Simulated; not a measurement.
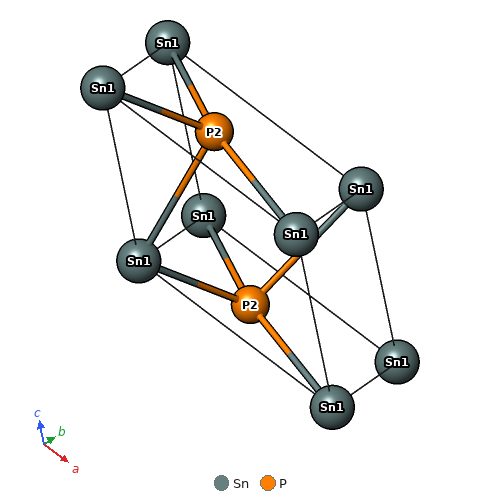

The system is SnP (I4mm, No. 107; 2 atoms in the cell); the picture shows the reference structure. 
- The energy is mapped over the lattice constants a and c of the conventional cell.
- First axis: lattice constant a (and b). Second axis: lattice constant c.
- Nothing is relaxed (fractional coordinates fixed).
- The scan uses a 5 × 5 grid.
- Points are written as (first, second).
- Energies are in meV/atom, from the lowest grid point.
- These are results of DFT PBE, scalar-relativistic, plane waves, PAW, not measurements. Settings: cutoff 420 eV, k-mesh 16×16×16, gaussian smearing 0.15 eV, no spin polarisation.

Its coordinates:

```yaml
crystal:
  lattice:
    - [-1.93289, 1.93289, 3.05221]
    - [1.93289, -1.93289, 3.05221]
    - [1.93289, 1.93289, -3.05221]
  atoms:
    - { symbol: Sn, position: [0.99817, 0.99817, 0.00000] }
    - { symbol: P, position: [0.42983, 0.42983, 0.00000] }
```

The input of one point:

```yaml
crystal:
  lattice:
    - [-1.9328946112, 1.9328946112, 3.0522146579]
    - [1.9328946112, -1.9328946112, 3.0522146579]
    - [1.9328946112, 1.9328946112, -3.0522146579]
  atoms:
    - { symbol: Sn, position: [0.998166219, 0.998166219, 0.0] }
    - { symbol: P, position: [0.429833781, 0.429833781, 0.0] }
basis:
  ecutwfc: 420
kpoints:
  mp_grid: { grid: [16, 16, 16] }
hamiltonian:
  xc: pbe
scf:
  occupations: { method: gaussian, width: 0.15 }
output:
  forces: true
  stress: true
  eigenvalues: true
  write_density: true
  write_potential: true
  elf: true
  volumetric_format: npy
```

Range: lattice constant a (and b) from 3.750 to 3.982 Å; lattice constant c from 5.799 to 6.410 Å.

Q: Predict the map.

A: The lowest grid point is at (3.866 Å, 6.104 Å). It is the only kind of minimum in the scanned range. The highest grid point, (3.750 Å, 5.799 Å), lies 68.6 meV/atom above the lowest. Round the minimum the two coordinates are weakly coupled (coupling 0.09 in units of the two stiffnesses).

| lattice constant c ↓, lattice constant a (and b) → | 3.750 | 3.808 | 3.866 | 3.924 | 3.982 |
| --- | --- | --- | --- | --- | --- |
| 6.410 | 46.8 | 26.5 | 21.9 | 30.6 | 50.4 |
| 6.257 | 33.6 | 11.9 | 6.0 | 13.5 | 32.2 |
| 6.104 | 30.2 | 7.1 | 0.0 | 6.3 | 23.8 |
| 5.952 | 40.3 | 16.0 | 7.5 | 12.4 | 28.5 |
| 5.799 | 68.6 | 42.9 | 32.8 | 36.0 | 50.2 |

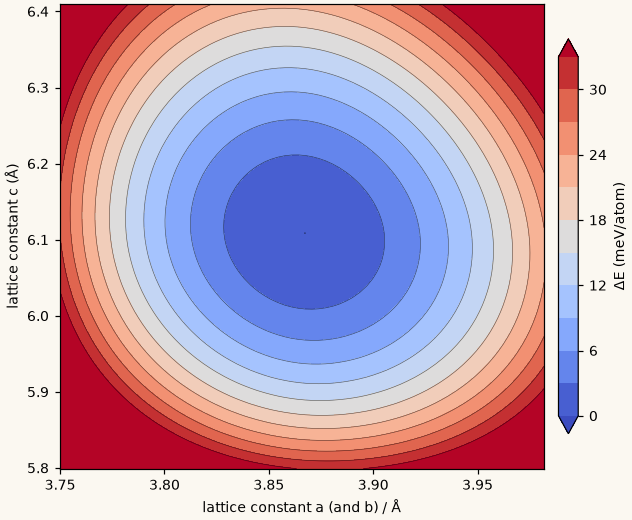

Drawn: filled contours, one colour for all values above the top of the scale. Between grid points the surface is interpolated.

Each point was launched as `dft run input.yaml --threads 1 --pin off --max-ram 2048MiB --backend cpu --events-out ev --progress --plain --runs-dir out`. The whole map (25 points run) took 7.9 min on 1 thread of Arm Neoverse V2 (shared host).
